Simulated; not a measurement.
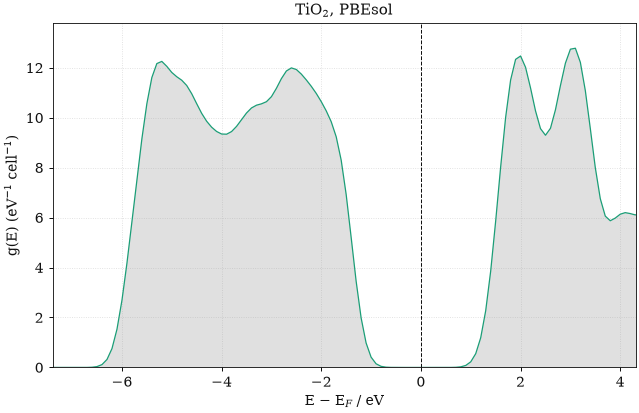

Density of states. Energies are counted from the Fermi level. The DOS curve is built from the levels of the k mesh with Gaussians 0.55 eV wide, which also blur the band edges; ripples of that width can come from the mesh.

Structure: TiO$_{2}$, space group C2/m, 12 atoms in the primitive cell; a = 6.44 Å, b = 6.44 Å, c = 6.62 Å, α = 106.18°, β = 106.18°, γ = 34.04°.

Method: PBEsol, built-in PAW, no spin polarisation, no spin-orbit coupling, 8×8×4 k mesh, 420 eV cutoff, Fermi-Dirac smearing of 0.05 eV.

Question: Metal or insulator, going by the density of states?

Answer: There is a gap; over the k points computed it is 2.71 eV (indirect; the smallest direct gap on the k mesh is 2.89 eV).

The PAW data sets were made with another functional. LDA, GGA and most meta-GGA functionals understate gaps. The cell is at −7 GPa in this functional. The usual form of TiO2 is rutile or anatase.

Time and hardware: the PBEsol band structure behind this (12 atoms in its input) needed 61 s of wall time on 4 threads of Intel Xeon at 2.5 GHz (Skylake/Cascade Lake), with a peak memory of 1.2 GiB. The host was shared, so the time is rough. The program was a development build.
